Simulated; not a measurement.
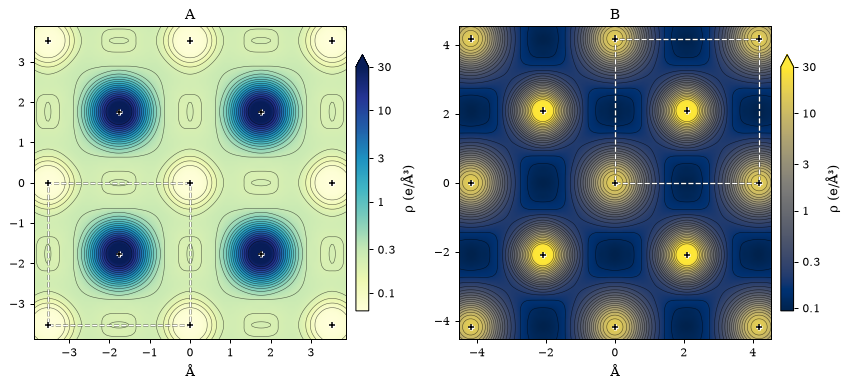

The valence charge density (pseudo) of 2 systems, each on a plane through atoms (crosses mark nuclei in the plane).

Computed with DFT PBEsol, scalar-relativistic, plane waves, PAW.

System 1: AlCo₃, the (010) plane of the conventional cell. Space group Pm-3m; a cell that goes back to a database of computed crystals (as listed there, or changed since), not necessarily the ambient phase; spin-polarised.

```
CELL_PARAMETERS angstrom
3.52932 0.00000 0.00000
0.00000 3.52932 0.00000
0.00000 0.00000 3.52932
ATOMIC_POSITIONS crystal
Al 0.00000 0.00000 0.00000
Co 0.50000 0.50000 0.00000
Co 0.50000 0.00000 0.50000
Co 0.00000 0.50000 0.50000
```

System 2: CoSn₃, the (001) plane of the cell of the magnetic structure. Space group Pm-3m; started from the Cu3Au (L1_2) prototype, which need not be the ambient phase; computed pressure about 15 GPa in this cell; spin-polarised.

```cif
data_structure
_symmetry_space_group_name_H-M 'P 1'
_symmetry_Int_Tables_number 1
_cell_length_a 4.1820
_cell_length_b 4.1820
_cell_length_c 8.3641
_cell_angle_alpha 90.000
_cell_angle_beta 90.000
_cell_angle_gamma 90.000
_cell_volume 146.28
loop_
_atom_site_label
_atom_site_type_symbol
_atom_site_fract_x
_atom_site_fract_y
_atom_site_fract_z
_atom_site_occupancy
Sn1 Sn 0.00000 0.50000 0.25000 1
Sn2 Sn 0.50000 0.00000 0.25000 1
Sn3 Sn 0.50000 0.50000 0.00000 1
Co1 Co 0.00000 0.00000 0.00000 1
Sn4 Sn 0.00000 0.50000 0.75000 1
Sn5 Sn 0.50000 0.00000 0.75000 1
Sn6 Sn 0.50000 0.50000 0.50000 1
Co2 Co 0.00000 0.00000 0.50000 1
```

Q: Which map belongs to which system?

A: Panel A is system 1, AlCo₃: the plane holds Al and Co. Al–Co (2.50 Å): ρ is about 0.31 e/Å³ halfway. Panel B is system 2, CoSn₃: the plane holds Sn and Co. Co–Sn (2.96 Å): ρ is about 0.22 e/Å³ halfway.

Time and hardware: of two timed runs behind this (inputs of 4 to 8 atoms), the shorter took 59 s of wall time and the longer 98 s, on one thread of Intel Xeon Platinum 8375C (Ice Lake) or Intel Xeon Platinum 8488C (Sapphire Rapids). Among them: PBEsol single point, 98 s. Launch command: `dft run input.yaml --threads 1 --pin off --max-ram 2560MiB --backend cpu --events-out ev --progress --plain --runs-dir out`. The hosts were shared with other jobs. The program was a development build.
